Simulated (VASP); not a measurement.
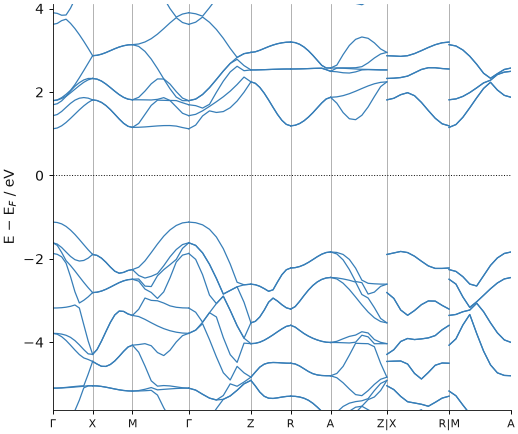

Band structure. Energies are counted from the Fermi level, put mid-gap where there is a gap.

What lattice type does the k path imply?

A primitive tetragonal lattice: the path Γ–X–M–Γ–Z–R–A–Z|X–R|M–A runs through the special points of its Brillouin zone.

Structure: rutile TiO₂, space group P4_2/mnm, 6 atoms in the cell; a = 4.592 Å, c = 2.942 Å (tetragonal axes).

Computed with VASP 6.6.1: r2SCAN, VASP PAW PBE potentials, release 64 (Ti_sv, O), no spin polarisation, no spin-orbit coupling, 6×6×10 k mesh, 520 eV cutoff, Gaussian smearing of 0.02 eV.

What does the band structure say about the gap?

A semiconductor. The gap along this path is 2.24 eV and direct: both edges lie at Γ. At M the lowest conduction band lies only 0.03 eV higher.

How much do the top valence band and the lowest conduction band disperse along the path?

The top valence band spans 1.7 eV and the lowest conduction band 1.1 eV.

The PAW data sets were made with another functional. LDA, GGA and most meta-GGA functionals understate gaps. The cell was derived from a database entry in an earlier step, so it needn't be the measured one.

Timing: the r2SCAN band structure behind this (6 atoms in its input) took 13 min on one MPI rank of AMD EPYC 9R45 (Zen 5). The command was `mpirun -np 1 vasp_std > vasp.out`. The host was shared with other jobs, which can slow a run.
